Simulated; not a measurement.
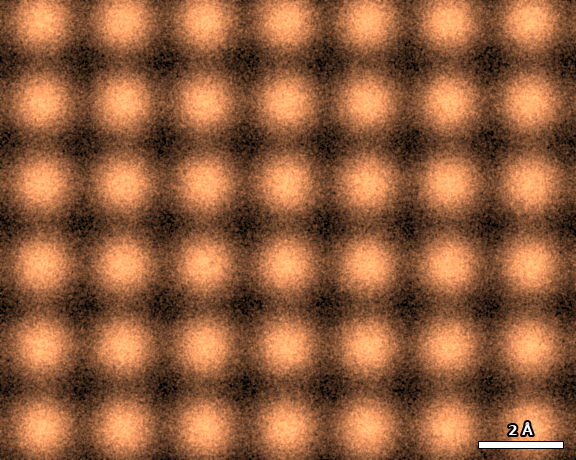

An image along [001] of one of the structures below (computed or model cells, partly hypothetical, each in its standard cell). Simulation: incoherent imaging, intensity Z^1.6 per atom, probe width 1.14 Å, thin sample. The probe carries 25 % of its weight in a tail 2.5 times as wide. The display is stretched by a gamma of 0.65; percentages refer to the linear signal. Shot noise was added.

A. Ni
Space group P6/mmm (No. 191). a = 3.939 Å, b = 3.939 Å, c = 2.367 Å, α = 90.00°, β = 90.00°, γ = 120.00°
```
atom  site  symmetry       x       y       z
  Ni    1a     6/mmm  0.0000  0.0000  0.0000
  Ni    2d      -6m2  0.3333  0.6667  0.5000
```

B. Ni
Space group Fm-3m (No. 225). a = 3.573 Å, b = 3.573 Å, c = 3.573 Å, α = 90.00°, β = 90.00°, γ = 90.00°
```tsv
atom	site	symmetry	x	y	z
Ni	4a	m-3m	0.0000	0.0000	0.0000
```

C. Ni
Space group Im-3m (No. 229). a = 2.796 Å, b = 2.796 Å, c = 2.796 Å, α = 90.00°, β = 90.00°, γ = 90.00°
```
atom  site  symmetry       x       y       z
  Ni    2a      m-3m  0.0000  0.0000  0.0000
```

D. Ru
Space group P6_3/mmc (No. 194). a = 2.733 Å, b = 2.733 Å, c = 4.303 Å, α = 90.00°, β = 90.00°, γ = 120.00°
```json
{"atom": "Ru", "site": "2c", "symmetry": "-6m2", "x": "0.3333", "y": "0.6667", "z": "0.2500"}
```

**Which structure was imaged?**

C, Ni. Along [001] the projected cells are A 2.27 × 2.27 Å, 120°; B 1.79 × 1.79 Å, 90°; C 1.98 × 1.98 Å, 90°; D 2.73 × 2.73 Å, 120°. The image repeats as C does.

Structure C: coordinates from a relaxation with the program, DFT, PBE, plane waves (420 eV) with PAW, scalar-relativistic; the starting structure was generated, so it need not be a known form of this composition.

Timing: 4 timed runs behind this needed 11 to 31 s of wall time each, on one thread of Intel Xeon Platinum 8259CL (Skylake/Cascade Lake), where recorded. Of these: PBE relaxation, 13 s. Launch command of the longest: `dft run input.yaml --threads 1 --pin off --max-ram 3584MiB --backend cpu --events-out ev --progress --plain --runs-dir out`. Some hosts were shared with other jobs. The program was a development build.
